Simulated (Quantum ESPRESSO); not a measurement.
**Band-structure run, with input and output: TiSe2 (part 1 of 2)**

- system: TiSe2 (P-3m1, 3 atoms in the cell)
- method: Kohn-Sham DFT of a periodic cell, PBE, PseudoDojo 0.4.1 SR PBE standard, no spin polarisation (Quantum ESPRESSO 7.5)

The structure derives from an entry of the Crystallography Open Database.

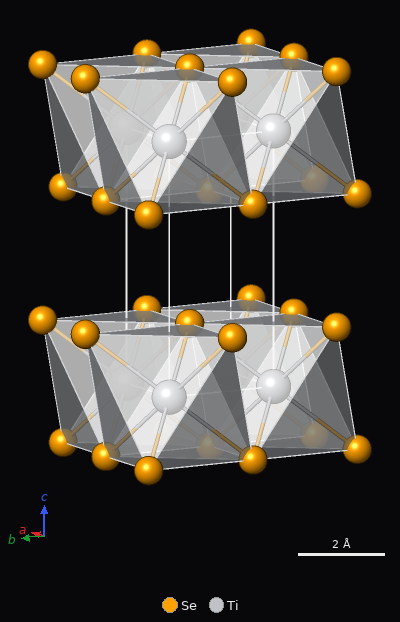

**Figure 1.** The structure (polyhedral view of the cell of the calculation, seen at an oblique angle; polyhedra are completed across the faces of the cell).

## Input file
```
&CONTROL
  calculation = 'scf'
  prefix = 'pwscf'
  outdir = './tmp'
  pseudo_dir = './pseudo'
  tprnfor = .true.
  tstress = .true.
  disk_io = 'low'
/
&SYSTEM
  ibrav = 0
  nat = 3
  ntyp = 2
  ecutwfc = 86
  nbnd = 31
  occupations = 'smearing'
  smearing = 'fd'
  degauss = 0.00367493
/
&ELECTRONS
  conv_thr = 6d-10
  electron_maxstep = 120
  mixing_beta = 0.5
/
ATOMIC_SPECIES
Se    78.9710 Se.upf
Ti    47.8670 Ti.upf
CELL_PARAMETERS bohr
   6.6820715767    0.0000000000    0.0000000000
  -3.3410357883    5.7868437353    0.0000000000
   0.0000000000    0.0000000000   11.3459156523
ATOMIC_POSITIONS bohr
Se     3.3410357887    1.9289479116    8.4504379778
Se    -0.0000000003    3.8578958238    2.8954776745
Ti     0.0000000000    0.0000000000    0.0000000000
K_POINTS automatic
9 9 5 0 0 0
```

## File bands.in
```
&CONTROL
  calculation = 'bands'
  prefix = 'pwscf'
  outdir = './tmp'
  pseudo_dir = './pseudo'
  disk_io = 'low'
  verbosity = 'high'
/
&SYSTEM
  ibrav = 0
  nat = 3
  ntyp = 2
  ecutwfc = 86
  nbnd = 31
  occupations = 'smearing'
  smearing = 'fd'
  degauss = 0.00367493
/
&ELECTRONS
  conv_thr = 1d-08
  electron_maxstep = 120
  mixing_beta = 0.5
  diago_full_acc = .true.
/
ATOMIC_SPECIES
Se    78.9710 Se.upf
Ti    47.8670 Ti.upf
CELL_PARAMETERS bohr
   6.6820715767    0.0000000000    0.0000000000
  -3.3410357883    5.7868437353    0.0000000000
   0.0000000000    0.0000000000   11.3459156523
ATOMIC_POSITIONS bohr
Se     3.3410357887    1.9289479116    8.4504379778
Se    -0.0000000003    3.8578958238    2.8954776745
Ti     0.0000000000    0.0000000000    0.0000000000
K_POINTS crystal
60
 0.0000000000  0.0000000000  0.0000000000 1
 0.0625000000  0.0000000000  0.0000000000 1
 0.1250000000  0.0000000000  0.0000000000 1
 0.1875000000  0.0000000000  0.0000000000 1
 0.2500000000  0.0000000000  0.0000000000 1
 0.3125000000  0.0000000000  0.0000000000 1
 0.3750000000  0.0000000000  0.0000000000 1
 0.4375000000  0.0000000000  0.0000000000 1
 0.5000000000  0.0000000000  0.0000000000 1
 0.4583333333  0.0833333333  0.0000000000 1
 0.4166666667  0.1666666667  0.0000000000 1
 0.3750000000  0.2500000000  0.0000000000 1
 0.3333333333  0.3333333333  0.0000000000 1
 0.2962962963  0.2962962963  0.0000000000 1
 0.2592592593  0.2592592593  0.0000000000 1
 0.2222222222  0.2222222222  0.0000000000 1
 0.1851851852  0.1851851852  0.0000000000 1
 0.1481481481  0.1481481481  0.0000000000 1
 0.1111111111  0.1111111111  0.0000000000 1
 0.0740740741  0.0740740741  0.0000000000 1
 0.0370370370  0.0370370370  0.0000000000 1
 0.0000000000  0.0000000000  0.0000000000 1
 0.0000000000  0.0000000000  0.1250000000 1
 0.0000000000  0.0000000000  0.2500000000 1
 0.0000000000  0.0000000000  0.3750000000 1
 0.0000000000  0.0000000000  0.5000000000 1
 0.0625000000  0.0000000000  0.5000000000 1
 0.1250000000  0.0000000000  0.5000000000 1
 0.1875000000  0.0000000000  0.5000000000 1
 0.2500000000  0.0000000000  0.5000000000 1
 0.3125000000  0.0000000000  0.5000000000 1
 0.3750000000  0.0000000000  0.5000000000 1
 0.4375000000  0.0000000000  0.5000000000 1
 0.5000000000  0.0000000000  0.5000000000 1
 0.4666666667  0.0666666667  0.5000000000 1
 0.4333333333  0.1333333333  0.5000000000 1
 0.4000000000  0.2000000000  0.5000000000 1
 0.3666666667  0.2666666667  0.5000000000 1
 0.3333333333  0.3333333333  0.5000000000 1
 0.3030303030  0.3030303030  0.5000000000 1
 0.2727272727  0.2727272727  0.5000000000 1
 0.2424242424  0.2424242424  0.5000000000 1
 0.2121212121  0.2121212121  0.5000000000 1
 0.1818181818  0.1818181818  0.5000000000 1
 0.1515151515  0.1515151515  0.5000000000 1
 0.1212121212  0.1212121212  0.5000000000 1
 0.0909090909  0.0909090909  0.5000000000 1
 0.0606060606  0.0606060606  0.5000000000 1
 0.0303030303  0.0303030303  0.5000000000 1
 0.0000000000  0.0000000000  0.5000000000 1
 0.5000000000  0.0000000000  0.5000000000 1
 0.5000000000  0.0000000000  0.3750000000 1
 0.5000000000  0.0000000000  0.2500000000 1
 0.5000000000  0.0000000000  0.1250000000 1
 0.5000000000  0.0000000000  0.0000000000 1
 0.3333333333  0.3333333333  0.0000000000 1
 0.3333333333  0.3333333333  0.1250000000 1
 0.3333333333  0.3333333333  0.2500000000 1
 0.3333333333  0.3333333333  0.3750000000 1
 0.3333333333  0.3333333333  0.5000000000 1
```

Launched with:
```bash
OMP_NUM_THREADS=1 pw.x -in pw.in > pw.out
OMP_NUM_THREADS=1 pw.x -in bands.in > bands.out
```

## The program's output
```
This program is part of the open-source Quantum ESPRESSO suite
     for quantum simulation of materials; please cite
         "P. Giannozzi et al., J. Phys.:Condens. Matter 21 395502 (2009);
         "P. Giannozzi et al., J. Phys.:Condens. Matter 29 465901 (2017);
         "P. Giannozzi et al., J. Chem. Phys. 152 154105 (2020);
          URL
     in publications or presentations arising from this work. More details at

     Message from routine setup:
     using ibrav=0 with symmetry is DISCOURAGED, use correct ibrav instead

     G-vector sticks info
     --------------------
     sticks:   dense  smooth     PW     G-vecs:    dense   smooth      PW
     Sum        1057    1057    301                47203    47203    7307

     Using Slab Decomposition

     bravais-lattice index     =            0
     lattice parameter (alat)  =       6.6821  a.u.
     unit-cell volume          =     438.7250 (a.u.)^3
     number of atoms/cell      =            3
     number of atomic types    =            2
     number of electrons       =        44.00
     number of Kohn-Sham states=           31
     kinetic-energy cutoff     =      86.0000  Ry
     charge density cutoff     =     344.0000  Ry
     scf convergence threshold =      6.0E-10
     mixing beta               =       0.5000
     number of iterations used =            8  plain     mixing
     Exchange-correlation= PBE
                           (   1   4   3   4   0   0   0)

     celldm(1)=   6.682072  celldm(2)=   0.000000  celldm(3)=   0.000000
     celldm(4)=   0.000000  celldm(5)=   0.000000  celldm(6)=   0.000000

     crystal axes: (cart. coord. in units of alat)
               a(1) = (   1.000000   0.000000   0.000000 )
               a(2) = (  -0.500000   0.866025   0.000000 )
               a(3) = (   0.000000   0.000000   1.697964 )

     reciprocal axes: (cart. coord. in units 2 pi/alat)
               b(1) = (  1.000000  0.577350 -0.000000 )
               b(2) = (  0.000000  1.154701  0.000000 )
               b(3) = (  0.000000 -0.000000  0.588941 )

     PseudoPot. # 1 for Se read from file:
     Se.upf
     Pseudo is Norm-conserving + core correction, Zval = 16.0
     Generated using ONCVPSP code by D. R. Hamann
     Using radial grid of 1214 points,  6 beta functions with:
                l(1) =   0
                l(2) =   0
                l(3) =   1
                l(4) =   1
                l(5) =   2
                l(6) =   2

     PseudoPot. # 2 for Ti read from file:
     Ti.upf
     Pseudo is Norm-conserving + core correction, Zval = 12.0
     Generated using ONCVPSP code by D. R. Hamann
     Using radial grid of 1586 points,  6 beta functions with:
                l(1) =   0
                l(2) =   0
                l(3) =   1
                l(4) =   1
                l(5) =   2
                l(6) =   2

     atomic species   valence    mass     pseudopotential
     Se               16.00    78.97100     Se( 1.00)
     Ti               12.00    47.86700     Ti( 1.00)

     12 Sym. Ops., with inversion, found

   Cartesian axes

     site n.     atom                  positions (alat units)
         1        Se     tau(   1) = (   0.5000000   0.2886751   1.2646434  )
         2        Se     tau(   2) = (  -0.0000000   0.5773503   0.4333204  )
         3        Ti     tau(   3) = (   0.0000000   0.0000000   0.0000000  )

     number of k points=    50  Fermi-Dirac smearing, width (Ry)=  0.0037
                       cart. coord. in units 2pi/alat
        k(    1) = (   0.0000000   0.0000000   0.0000000), wk =   0.0049383
        k(    2) = (   0.0000000   0.0000000   0.1177881), wk =   0.0098765
        k(    3) = (   0.0000000   0.0000000   0.2355763), wk =   0.0098765
        k(    4) = (   0.0000000   0.1283001   0.0000000), wk =   0.0296296
        k(    5) = (   0.0000000   0.1283001   0.1177881), wk =   0.0296296
        k(    6) = (   0.0000000   0.1283001   0.2355763), wk =   0.0296296
        k(    7) = (   0.0000000   0.2566001   0.0000000), wk =   0.0296296
        k(    8) = (   0.0000000   0.2566001   0.1177881), wk =   0.0296296
        k(    9) = (   0.0000000   0.2566001   0.2355763), wk =   0.0296296
        k(   10) = (   0.0000000   0.3849002   0.0000000), wk =   0.0296296
        k(   11) = (   0.0000000   0.3849002   0.1177881), wk =   0.0296296
        k(   12) = (   0.0000000   0.3849002   0.2355763), wk =   0.0296296
        k(   13) = (   0.0000000   0.5132002   0.0000000), wk =   0.0296296
        k(   14) = (   0.0000000   0.5132002   0.1177881), wk =   0.0296296
        k(   15) = (   0.0000000   0.5132002   0.2355763), wk =   0.0296296
        k(   16) = (   0.1111111   0.1924501   0.0000000), wk =   0.0296296
        k(   17) = (   0.1111111   0.1924501   0.1177881), wk =   0.0592593
        k(   18) = (   0.1111111   0.1924501   0.2355763), wk =   0.0592593
        k(   19) = (   0.1111111   0.3207501   0.0000000), wk =   0.0592593
        k(   20) = (   0.1111111   0.3207501   0.1177881), wk =   0.0592593
        k(   21) = (   0.1111111   0.3207501   0.2355763), wk =   0.0592593
        k(   22) = (   0.1111111   0.4490502   0.0000000), wk =   0.0592593
        k(   23) = (   0.1111111   0.4490502   0.1177881), wk =   0.0592593
        k(   24) = (   0.1111111   0.4490502   0.2355763), wk =   0.0592593
        k(   25) = (   0.1111111   0.5773503   0.0000000), wk =   0.0296296
        k(   26) = (   0.1111111   0.5773503   0.1177881), wk =   0.0592593
        k(   27) = (   0.1111111   0.5773503   0.2355763), wk =   0.0592593
        k(   28) = (   0.2222222   0.3849002   0.0000000), wk =   0.0296296
        k(   29) = (   0.2222222   0.3849002   0.1177881), wk =   0.0592593
        k(   30) = (   0.2222222   0.3849002   0.2355763), wk =   0.0592593
        k(   31) = (   0.2222222   0.5132002   0.0000000), wk =   0.0592593
        k(   32) = (   0.2222222   0.5132002   0.1177881), wk =   0.0592593
        k(   33) = (   0.2222222   0.5132002   0.2355763), wk =   0.0592593
        k(   34) = (   0.3333333   0.5773503   0.0000000), wk =   0.0098765
        k(   35) = (   0.3333333   0.5773503   0.1177881), wk =   0.0197531
        k(   36) = (   0.3333333   0.5773503   0.2355763), wk =   0.0197531
        k(   37) = (   0.0000000   0.1283001  -0.1177881), wk =   0.0296296
        k(   38) = (   0.0000000   0.1283001  -0.2355763), wk =   0.0296296
        k(   39) = (   0.0000000   0.2566001  -0.1177881), wk =   0.0296296
        k(   40) = (   0.0000000   0.2566001  -0.2355763), wk =   0.0296296
        k(   41) = (   0.0000000   0.3849002  -0.1177881), wk =   0.0296296
        k(   42) = (   0.0000000   0.3849002  -0.2355763), wk =   0.0296296
        k(   43) = (   0.0000000   0.5132002  -0.1177881), wk =   0.0296296
        k(   44) = (   0.0000000   0.5132002  -0.2355763), wk =   0.0296296
        k(   45) = (  -0.1111111   0.3207501  -0.1177881), wk =   0.0592593
        k(   46) = (  -0.1111111   0.3207501  -0.2355763), wk =   0.0592593
        k(   47) = (  -0.1111111   0.4490502  -0.1177881), wk =   0.0592593
        k(   48) = (  -0.1111111   0.4490502  -0.2355763), wk =   0.0592593
        k(   49) = (  -0.2222222   0.5132002  -0.1177881), wk =   0.0592593
        k(   50) = (  -0.2222222   0.5132002  -0.2355763), wk =   0.0592593

     Dense  grid:    47203 G-vectors     FFT dimensions: (  40,  40,  72)

     Initial potential from superposition of free atoms

     starting charge      43.9983, renormalised to      44.0000
     Starting wfcs are   28 randomized atomic wfcs +    3 random wfcs

     Self-consistent Calculation

     iteration #  1     ecut=    86.00 Ry     beta= 0.50
     Davidson diagonalization with overlap
     ethr =  1.00E-02,  avg # of iterations =  5.9

     Threshold (ethr) on eigenvalues was too large:
     Diagonalizing with lowered threshold

     Davidson diagonalization with overlap
     ethr =  2.72E-04,  avg # of iterations =  2.8

     total energy              =    -603.86275899 Ry
     estimated scf accuracy    <       0.12455178 Ry

     iteration #  2     ecut=    86.00 Ry     beta= 0.50
     Davidson diagonalization with overlap
     ethr =  2.83E-04,  avg # of iterations =  2.8

     total energy              =    -603.82200300 Ry
     estimated scf accuracy    <       0.46032248 Ry

     iteration #  3     ecut=    86.00 Ry     beta= 0.50
     Davidson diagonalization with overlap
     ethr =  2.83E-04,  avg # of iterations =  2.2

     total energy              =    -603.89430590 Ry
     estimated scf accuracy    <       0.09200773 Ry

     iteration #  4     ecut=    86.00 Ry     beta= 0.50
     Davidson diagonalization with overlap
     ethr =  2.09E-04,  avg # of iterations =  1.2

     total energy              =    -603.90066801 Ry
     estimated scf accuracy    <       0.00322422 Ry

     iteration #  5     ecut=    86.00 Ry     beta= 0.50
     Davidson diagonalization with overlap
     ethr =  7.33E-06,  avg # of iterations =  5.1

     total energy              =    -603.90108024 Ry
     estimated scf accuracy    <       0.00034432 Ry

     iteration #  6     ecut=    86.00 Ry     beta= 0.50
     Davidson diagonalization with overlap
     ethr =  7.83E-07,  avg # of iterations =  2.0

     total energy              =    -603.90112062 Ry
     estimated scf accuracy    <       0.00000413 Ry

     iteration #  7     ecut=    86.00 Ry     beta= 0.50
     Davidson diagonalization with overlap
     ethr =  9.40E-09,  avg # of iterations =  2.6

     total energy              =    -603.90112121 Ry
     estimated scf accuracy    <       0.00000069 Ry

     iteration #  8     ecut=    86.00 Ry     beta= 0.50
     Davidson diagonalization with overlap
     ethr =  1.56E-09,  avg # of iterations =  2.0

     total energy              =    -603.90112132 Ry
     estimated scf accuracy    <          8.6E-09 Ry

     iteration #  9     ecut=    86.00 Ry     beta= 0.50
     Davidson diagonalization with overlap
     ethr =  1.95E-11,  avg # of iterations =  4.1

     total energy              =    -603.90112132 Ry
     estimated scf accuracy    <          8.9E-10 Ry

     iteration # 10     ecut=    86.00 Ry     beta= 0.50
     Davidson diagonalization with overlap
     ethr =  2.01E-12,  avg # of iterations =  2.0

     End of self-consistent calculation

          k = 0.0000 0.0000 0.0000 (  5829 PWs)   bands (ev):

   -47.5202 -37.2885 -37.2885 -37.2883 -37.2883 -37.2753 -37.2753 -37.2746
   -37.2746 -37.2668 -37.2664 -23.7548 -23.7432 -23.7432  -3.8825  -2.4528
     4.7396   7.7702   7.7702  10.2690  10.5481  10.5481  10.5538  10.5538
    10.7388  13.4068  13.4068  15.7382  15.9058  19.4978  19.4978

          k = 0.0000 0.0000 0.1178 (  5829 PWs)   bands (ev):

   -47.5202 -37.2886 -37.2886 -37.2882 -37.2882 -37.2752 -37.2752 -37.2747
   -37.2747 -37.2668 -37.2664 -23.7548 -23.7432 -23.7432  -3.7887  -2.6101
     5.1109   7.7888   7.7888   9.2661  10.4720  10.4720  10.5465  10.5465
    11.1323  13.5198  13.5198  15.8680  16.5336  19.4960  19.4960

          k = 0.0000 0.0000 0.2356 (  5890 PWs)   bands (ev):

   -47.5202 -37.2887 -37.2887 -37.2881 -37.2881 -37.2751 -37.2751 -37.2748
   -37.2748 -37.2667 -37.2665 -23.7548 -23.7432 -23.7432  -3.5587  -2.9373
     6.0248   7.8200   7.8200   7.8725  10.3542  10.3542  10.5359  10.5359
    11.2994  13.7002  13.7002  16.1456  17.4958  19.4730  19.4730

          k = 0.0000 0.1283 0.0000 (  5887 PWs)   bands (ev):

   -47.5194 -37.2884 -37.2883 -37.2883 -37.2881 -37.2754 -37.2753 -37.2746
   -37.2746 -37.2667 -37.2663 -23.7538 -23.7523 -23.7456  -3.7502  -2.4088
     4.9167   7.4677   7.8064   9.2906   9.8313  10.1985  10.6062  11.1161
    11.1585  13.0949  13.3567  16.5546  16.7005  19.1084  20.0255

          k = 0.0000 0.1283 0.1178 (  5898 PWs)   bands (ev):

   -47.5194 -37.2886 -37.2884 -37.2882 -37.2881 -37.2753 -37.2753 -37.2747
   -37.2746 -37.2667 -37.2663 -23.7538 -23.7523 -23.7456  -3.6605  -2.5537
     5.2506   7.4637   7.7939   9.0704   9.5432   9.8645  10.6687  11.1839
    11.4912  13.1175  13.2594  16.6421  17.2471  18.9312  20.1973

          k = 0.0000 0.1283 0.2356 (  5887 PWs)   bands (ev):

   -47.5194 -37.2886 -37.2885 -37.2881 -37.2880 -37.2752 -37.2751 -37.2748
   -37.2748 -37.2666 -37.2664 -23.7538 -23.7523 -23.7456  -3.4358  -2.8652
     6.1018   7.1380   7.8305   8.5218   9.1302   9.7748  10.6831  11.1402
    11.7214  13.1210  13.4278  16.9042  18.0995  18.7224  19.6078

          k = 0.0000 0.2566 0.0000 (  5921 PWs)   bands (ev):

   -47.5173 -37.2884 -37.2881 -37.2880 -37.2876 -37.2755 -37.2754 -37.2747
   -37.2745 -37.2664 -37.2660 -23.7803 -23.7515 -23.7464  -3.3831  -2.2980
     5.4192   6.8447   7.6455   7.8725   9.2146   9.5707  10.4493  11.4141
    11.4327  13.1632  13.3975  17.1807  17.7049  18.9768  19.5391

          k = 0.0000 0.2566 0.1178 (  5916 PWs)   bands (ev):

   -47.5173 -37.2884 -37.2882 -37.2878 -37.2877 -37.2754 -37.2753 -37.2748
   -37.2746 -37.2664 -37.2661 -23.7803 -23.7515 -23.7464  -3.3125  -2.3994
     5.5675   6.9450   7.4148   7.8128   9.3281   9.6273  10.3837  11.5106
    11.7651  12.7384  13.1486  16.9799  17.4730  19.0079  19.7723

          k = 0.0000 0.2566 0.2356 (  5885 PWs)   bands (ev):

   -47.5173 -37.2883 -37.2882 -37.2880 -37.2876 -37.2753 -37.2752 -37.2749
   -37.2747 -37.2663 -37.2662 -23.7803 -23.7515 -23.7464  -3.1111  -2.6597
     6.0327   6.6835   7.6542   7.8313   8.9735   9.2838  10.4798  11.5398
    12.0243  12.4823  13.1394  16.9816  17.6010  18.6445  20.2679

          k = 0.0000 0.3849 0.0000 (  5919 PWs)   bands (ev):
```

Cost: the PBE band structure behind this (3 atoms in its input) took 3.9 min of wall time on one thread of Arm Neoverse V2. The host was shared, so the time is rough.
